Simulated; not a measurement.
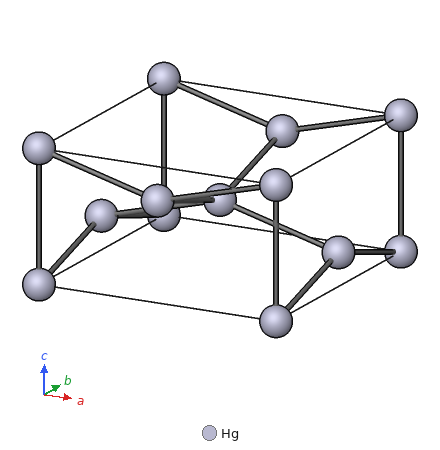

Hg, space group I4_1/amd:1 (No. 141), a = 5.828 Å, b = 5.828 Å, c = 3.102 Å, α = 90.00°, β = 90.00°, γ = 90.00°

```json
{"site": "Hg", "Wyckoff": "4a", "x": "0.0000", "y": "0.5000", "z": "0.2500"}
```

Source: the geometry relaxed at fixed volume with DFT PBE, scalar-relativistic, plane waves, PAW.

How is the cell volume shared among the sites in a plain Voronoi partition?

Answer.
```
site  faces above 1 % of the sphere  volume (Å³)  solid angle by neighbour (%)
  Hg                             10        26.34                        Hg 100
```

Weighted by multiplicity the volumes add up to the cell volume, 105.4 Å³.

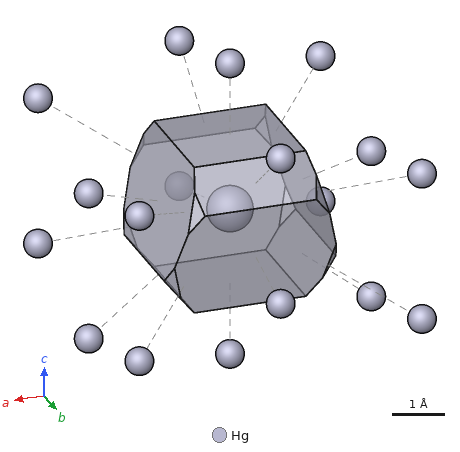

The computed Voronoi cell of Hg, with the neighbours that bound it.

Run time: the PBE fixed-volume relaxation behind this (2 atoms in its input) took 56 s (wall time) on one thread of Arm Neoverse V2. The host was shared, so the time is rough. The program was a development build.
